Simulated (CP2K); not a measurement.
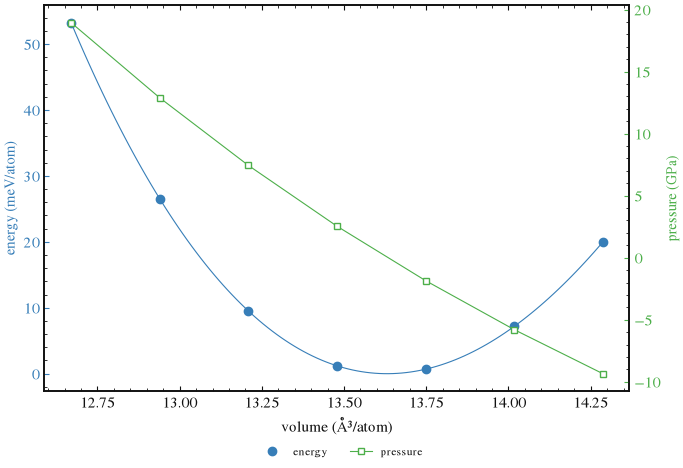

The plot gives the computed energy and pressure against volume for Si₂W, space group I4/mmm (No. 139).

Cell as given: a = 4.527 Å, b = 4.527 Å, c = 4.527 Å, α = 138.42°, β = 138.42°, γ = 60.27°; 3 atoms.

Calculation (CP2K 2026.2): DFT in Gaussian orbitals with a plane-wave density, no spin polarisation; energies at scaled volumes of the given cell, shape and fractions fixed, counted from the fit's minimum, third-order Birch-Murnaghan fit. Level: PBE.

- k mesh: 12×12×12
- occupations: Fermi–Dirac
- smearing width: 0.05 eV
- potentials: GTH PBE with UZH TZVP basis
- density cutoff: 6123 eV
- program settings: ngrids 4, basis sets W TZVP-MOLOPT-PBE-GTH-q14, basis sets Si TZVP-MOLOPT-PBE-GTH-q4, cutoff ry 450 Ry, rel cutoff ry 60 Ry

Tabulate the plotted points.

| volume (Å³/atom) | energy (meV/atom) | pressure (GPa) |
| --- | --- | --- |
| 12.67 | 53.23 | 18.95 |
| 12.94 | 26.53 | 12.89 |
| 13.21 | 9.52 | 7.44 |
| 13.48 | 1.19 | 2.54 |
| 13.75 | 0.68 | −1.85 |
| 14.02 | 7.18 | −5.80 |
| 14.29 | 19.98 | −9.35 |

Keep in mind: shape and atomic fractions are frozen while scaling, which makes layered, chain and framework solids too stiff.

Cost: the PBE equation of state behind this (3 atoms in its input) took 19 min of wall time on one thread of Arm Neoverse V2. The host was shared with other jobs.
